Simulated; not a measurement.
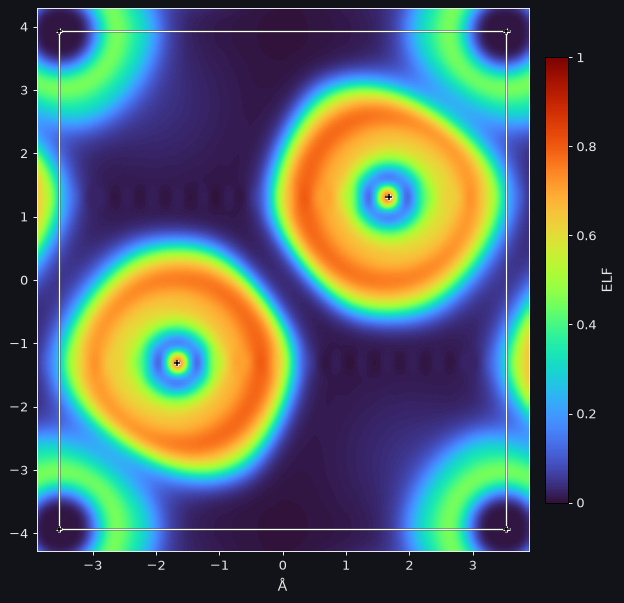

The ELF on a plane through atoms (crosses mark nuclei in the plane).

Theory: DFT, PBEsol, PAW with the program's default frozen-core files, scalar-relativistic; relaxation of cell and atoms.

Candidates:
A. AlAs, a = 5.40 Å, b = 5.40 Å, c = 5.40 Å, α = 90.00°, β = 90.00°, γ = 90.00°. Space group F-43m; computed pressure about 15 GPa in this cell.
B. RbLuS$_{2}$, a = 3.78 Å, b = 3.78 Å, c = 21.87 Å, α = 90.00°, β = 90.00°, γ = 120.00°. Space group R-3m; computed pressure about 7 GPa in this cell.
C. PbI$_{2}$, a = 4.55 Å, b = 4.55 Å, c = 7.06 Å, α = 90.00°, β = 90.00°, γ = 120.00°. Space group P-3m1.

Q: Which candidate gave the map?

A: Candidate C: PbI$_{2}$ on the (110) plane of the conventional cell, which holds Pb and I. Pb–I (3.22 Å): the ELF is about 0.35 at the midpoint and 0.25 at its lowest between the atoms.

Timing: 3 timed runs behind this (PBEsol relaxation; inputs of 2 to 4 atoms) needed 4.4 to 49 s of wall time each, on one thread of Arm Neoverse V1 or Intel Xeon 6975P-C (Granite Rapids). The hosts were shared with other jobs. The program was a development build.
